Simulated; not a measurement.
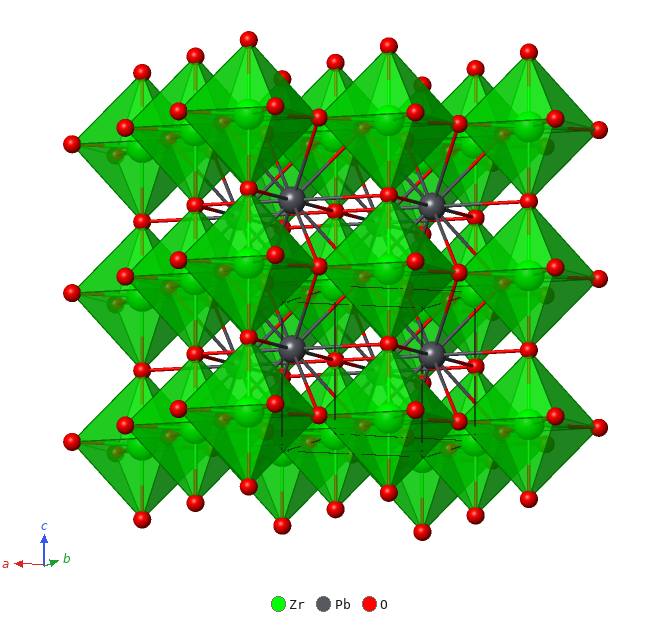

Shown here is a polyhedral view of the crystal, taken from a general direction. A block of 2×2×2 cells is shown, with one conventional unit cell in solid outline. Some neighbours outside the box are added.

ZrPbO3, space group Pm-3m (No. 221), a = 4.19 Å, b = 4.19 Å, c = 4.19 Å, α = 90.00°, β = 90.00°, γ = 90.00°.

The numbers come from DFT PBE, scalar-relativistic, plane waves, PAW, using wavefunction cutoff 420 eV, a 6×6×6 mesh of k-points, Gaussian smearing of 0.02 eV, no spin polarisation.

**What does the calculation say: metal or gapped?**

A semiconductor at this level, with a gap of 2.33 eV on the k-mesh (the true edges may lie between mesh points, so the gap can be somewhat smaller).

The model was built from a structure listed in the Materials Project. The geometry was optimised with the program, DFT PBE, scalar-relativistic, plane waves, PAW.

A run of the PBE cell relaxation behind this (5 atoms in its input) needed 19 s of wall time on one thread of Arm Neoverse V1, with a peak memory of 0.39 GiB. The host was shared, and the program was a development build.
